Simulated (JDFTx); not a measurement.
# Run report: AlAs, single-point calculation

System: AlAs (F-43m, 2 atoms in the cell).
Method: Kohn-Sham DFT of a periodic cell, PBEsol, PseudoDojo-SR-PBEsol-0.4.1-standard, no spin polarisation (JDFTx 1.7.0 (patched build)).

The structure derives from an entry of the Crystallography Open Database.

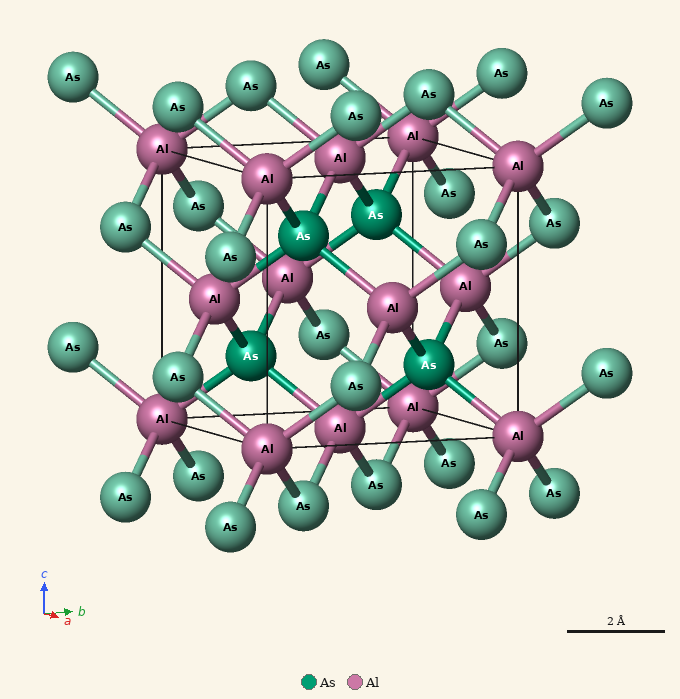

**Figure 1.** The structure (ball-and-stick view of the cell 4 times as large as that of the calculation, set on its symmetry axes, seen slightly off an axis; neighbours outside the cell are drawn fainter). An atom can appear more than once, as a periodic image. Near neighbours in the periodic cell (some may lie outside the picture): As has 4 Al at 2.45 Å; Al has 4 As at 2.45 Å.

Summary

- outcome: converged
- space group (tolerance 0.01 Å): F-43m (216)
- electrons treated: 18
- free energy: −2669.5289 eV
- gap on the k-point mesh: 1.33 eV
- pressure: 0.52 GPa
- largest force (length of the vector): under 0.001 eV/Å
- hardware: 1 thread of Arm Neoverse V2, 24 GiB of memory available, shared host
- wall time: 1.8 min
- peak memory: 0.15 GiB

Notes on the run: WARNING: the last solve of the electrons (or of bands or displaced states from it) ended unconverged.

The input
```
lattice \
    0.0000000000     5.3486808231     5.3486808231 \
    5.3486808231     0.0000000000     5.3486808231 \
    5.3486808231     5.3486808231     0.0000000000
coords-type Lattice
ion As     0.7500000000     0.7500000000     0.7500000000 1
ion Al     0.0000000000     0.0000000000     0.0000000000 1

ion-species pseudo/As.upf
ion-species pseudo/Al.upf
elec-cutoff 42 336
elec-ex-corr gga-PBEsol
kpoint-folding 8 8 8
elec-smearing Fermi 0.0018374661
elec-n-bands 15
electronic-SCF nIterations 100 energyDiffThreshold 1e-09
electronic-minimize nIterations 30 energyDiffThreshold 1e-7
converge-empty-states yes
forces-output-coords Cartesian

dump-name run.$VAR
dump End Ecomponents EigStats BandEigs Kpoints Forces Stress ElecDensity Dtot KEdensity
```

Launched with:
```bash
jdftx -c 1 -i AlAs.in -o AlAs.out
```

Log
```
*************** JDFTx 1.7.0 (patched build) ***************

Input parsed successfully to the following command list (including defaults):
[... the input with its defaults ...]

---------- Setting up symmetries ----------

Found 48 point-group symmetries of the bravais lattice
Found 24 space-group symmetries with basis
Applied RMS atom displacement 0 bohrs to make symmetries exact.

---------- Initializing the Grid ----------
R =
[            0      5.34868      5.34868  ]
[      5.34868            0      5.34868  ]
[      5.34868      5.34868            0  ]
unit cell volume = 306.034
G =
[  -0.587358   0.587358   0.587358  ]
[   0.587358  -0.587358   0.587358  ]
[   0.587358   0.587358  -0.587358  ]
Minimum fftbox size, Smin = [  64  64  64  ]
Chosen fftbox size, S = [  64  64  64  ]

---------- Initializing tighter grid for wavefunction operations ----------
R =
[            0      5.34868      5.34868  ]
[      5.34868            0      5.34868  ]
[      5.34868      5.34868            0  ]
unit cell volume = 306.034
G =
[  -0.587358   0.587358   0.587358  ]
[   0.587358  -0.587358   0.587358  ]
[   0.587358   0.587358  -0.587358  ]
Minimum fftbox size, Smin = [  48  48  48  ]
Chosen fftbox size, S = [  48  48  48  ]

---------- Exchange Correlation functional ----------
Initalized PBEsol GGA exchange.
Initalized PBEsol GGA correlation.

---------- Setting up pseudopotentials ----------
Width of ionic core gaussian charges (only for fluid interactions / plotting) set to 0

Reading pseudopotential file 'pseudo/As.upf':
  'As' pseudopotential, 'PBESOL' functional
  Generated using ONCVPSP code by D. R. Hamann
  15 valence electrons, 3 orbitals, 6 projectors, 1001 radial grid points, with lMax = 2
    3D    l: 2   occupation: 10.0   eigenvalue: -1.493596
    4S    l: 0   occupation:  2.0   eigenvalue: -0.532985
    4P    l: 1   occupation:  3.0   eigenvalue: -0.190970
  Core radius for overlap checks: 1.74 bohrs.

Reading pseudopotential file 'pseudo/Al.upf':
  'Al' pseudopotential, 'PBESOL' functional
  Generated using ONCVPSP code by D. R. Hamann
  3 valence electrons, 2 orbitals, 6 projectors, 1001 radial grid points, with lMax = 2
    3S    l: 0   occupation:  2.0   eigenvalue: -0.283523
    3P    l: 1   occupation:  1.0   eigenvalue: -0.098840
  Core radius for overlap checks: 1.74 bohrs.

Initialized 2 species with 2 total atoms.

Folded 1 k-points by 8x8x8 to 512 k-points.

---------- Setting up k-points, bands, fillings ----------
Adding inversion symmetry to k-mesh for non-inversion-symmetric unit cell.
Reduced to 29 k-points under symmetry.
Computing the number of bands and number of electrons
Calculating initial fillings.
nElectrons:  18.000000   nBands: 15   nStates: 29

----- Setting up reduced wavefunction bases (one per k-point) -----
average nbasis = 3978.213 , ideal nbasis = 3978.671

---------- Setting up ewald sum ----------
Optimum gaussian width for ewald sums = 2.429278 bohr.
Real space sum over 1331 unit cells with max indices [  5  5  5  ]
Reciprocal space sum over 2197 terms with max indices [  6  6  6  ]

---------- Allocating electronic variables ----------
Initializing wave functions:  linear combination of atomic orbitals
Note: number of bands (15) exceeds available atomic orbitals (13)
As pseudo-atom occupations:   s ( 2 )  p ( 3 )  d ( 10 )
Al pseudo-atom occupations:   s ( 2 )  p ( 1 )
	FillingsUpdate:  mu: +0.296853773  nElectrons: 18.000000
LCAOMinimize: Iter:   0  F: -98.0472568578647667  |grad|_K:  2.104e-03  alpha:  1.000e+00
	FillingsUpdate:  mu: +0.287072539  nElectrons: 18.000000
LCAOMinimize: Iter:   1  F: -98.0549833688295394  |grad|_K:  3.989e-05  alpha:  5.159e-01  linmin: -3.163e-01  cgtest:  8.214e-01
LCAOMinimize: Encountered beta<0, resetting CG.
[... 4 lines of inner loops ...]
LCAOMinimize: Encountered beta<0, resetting CG.
	FillingsUpdate:  mu: +0.286933737  nElectrons: 18.000000
LCAOMinimize: Iter:   4  F: -98.0549867261565140  |grad|_K:  1.281e-08  alpha:  9.424e-01  linmin:  1.285e-02  cgtest: -9.595e-02
LCAOMinimize: Converged (|Delta F|<1.000000e-06 for 2 iters).

-------- Electronic minimization -----------
Will mix electronic density at each iteration.
	FillingsUpdate:  mu: +0.286933737  nElectrons: 18.000000
	FillingsUpdate:  mu: +0.256895482  nElectrons: 18.000000
SCF: Cycle:  0   F: -98.101875276143957   dF: -4.689e-02   |Residual|: 5.055e-02   |deigs|: 1.443e-01
	FillingsUpdate:  mu: +0.257042351  nElectrons: 18.000000
SCF: Cycle:  1   F: -98.103100529100331   dF: -1.225e-03   |Residual|: 2.775e-02   |deigs|: 1.028e-02
	FillingsUpdate:  mu: +0.259140862  nElectrons: 18.000000
SCF: Cycle:  2   F: -98.103357877538770   dF: -2.573e-04   |Residual|: 4.648e-03   |deigs|: 3.029e-03
	FillingsUpdate:  mu: +0.259615517  nElectrons: 18.000000
SCF: Cycle:  3   F: -98.103376668746677   dF: -1.879e-05   |Residual|: 1.951e-03   |deigs|: 2.366e-03
	FillingsUpdate:  mu: +0.259928303  nElectrons: 18.000000
SCF: Cycle:  4   F: -98.103378891406606   dF: -2.223e-06   |Residual|: 6.859e-04   |deigs|: 4.118e-04
	FillingsUpdate:  mu: +0.259943897  nElectrons: 18.000000
SCF: Cycle:  5   F: -98.103379110233561   dF: -2.188e-07   |Residual|: 2.606e-04   |deigs|: 1.899e-04
	FillingsUpdate:  mu: +0.260003511  nElectrons: 18.000000
SCF: Cycle:  6   F: -98.103379191533250   dF: -8.130e-08   |Residual|: 6.540e-05   |deigs|: 2.544e-04
	FillingsUpdate:  mu: +0.260004911  nElectrons: 18.000000
SCF: Cycle:  7   F: -98.103379207590791   dF: -1.606e-08   |Residual|: 1.067e-05   |deigs|: 1.147e-04
	FillingsUpdate:  mu: +0.260006573  nElectrons: 18.000000
SCF: Cycle:  8   F: -98.103379214795225   dF: -7.204e-09   |Residual|: 9.853e-06   |deigs|: 4.038e-04
	FillingsUpdate:  mu: +0.260006515  nElectrons: 18.000000
SCF: Cycle:  9   F: -98.103379216572151   dF: -1.777e-09   |Residual|: 2.359e-06   |deigs|: 4.674e-04
	FillingsUpdate:  mu: +0.260006631  nElectrons: 18.000000
SCF: Cycle: 10   F: -98.103379217677144   dF: -1.105e-09   |Residual|: 1.950e-06   |deigs|: 2.761e-04
	FillingsUpdate:  mu: +0.260006658  nElectrons: 18.000000
SCF: Cycle: 11   F: -98.103379217896034   dF: -2.189e-10   |Residual|: 6.826e-07   |deigs|: 6.815e-05
	FillingsUpdate:  mu: +0.260006650  nElectrons: 18.000000
SCF: Cycle: 12   F: -98.103379218041226   dF: -1.452e-10   |Residual|: 3.972e-07   |deigs|: 7.380e-05
SCF: Converged (|Delta E|<1.000000e-09 for 2 iters).

Setting wave functions to eigenvectors of Hamiltonian
Converging empty states (this may take a while):
EmptyStates: None of the convergence criteria satisfied.
|deigs|: 2.382e-04

# Stress tensor in Cartesian coordinates [Eh/a0^3]:
[ -1.76217e-05            0            0  ]
[            0 -1.76217e-05            0  ]
[            0            0 -1.76217e-05  ]

# Ionic positions in lattice coordinates:
ion As   0.750000000000000   0.750000000000000   0.750000000000000 1
ion Al   0.000000000000000   0.000000000000000   0.000000000000000 1

# Forces in Cartesian coordinates:
force As   0.000000000000000   0.000000000000000   0.000000000000000 1
force Al   0.000000000000000   0.000000000000000  -0.000000000000000 1

# Energy components:
   Eewald =      -53.5193630221845709
       EH =       37.4272483642988902
     Eloc =      -92.8046740843335840
      Enl =      -51.7372511956683354
      Exc =      -24.5973699910439478
 Exc_core =       10.1816015001885098
       KE =       76.9464292119997140
-------------------------------------
     Etot =      -98.1033792167433205
       TS =        0.0000000012979059
-------------------------------------
        F =      -98.1033792180412263

IonicMinimize: Iter:   0  F: -98.103379218041226  |grad|_K:  7.367e-36
IonicMinimize: Converged (|grad|_K<1.000000e-04).

#--- Lowdin population analysis ---
# oxidation-state As -0.263
# oxidation-state Al +0.314

Dumping 'run.eigStats' ...
	eMin: -1.031461 at state 20 ( [ +0.000000 +0.500000 +0.500000 ] spin 0 )
	HOMO: +0.235366 at state 0 ( [ +0.000000 +0.000000 +0.000000 ] spin 0 )
	mu  : +0.260007
	LUMO: +0.284079 at state 20 ( [ +0.000000 +0.500000 +0.500000 ] spin 0 )
	eMax: +0.700311 at state 20 ( [ +0.000000 +0.500000 +0.500000 ] spin 0 )
	HOMO-LUMO gap: +0.048713
	Optical gap  : +0.071691 at state 0 ( [ +0.000000 +0.000000 +0.000000 ] spin 0 )
WARNING: the last solve of the electrons (or of bands or displaced states from it) ended unconverged.
Done!
```

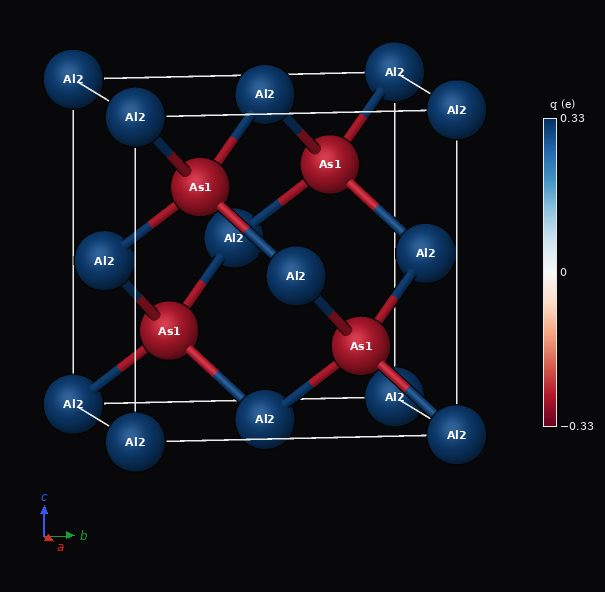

**Figure 2.** Löwdin charges, as the colour of each atom (ball-and-stick view of the cell 4 times as large as that of the calculation, set on its symmetry axes, seen slightly off an axis; atoms are numbered from 1 in the order of the input). By element: As −0.26 and Al +0.31 e.
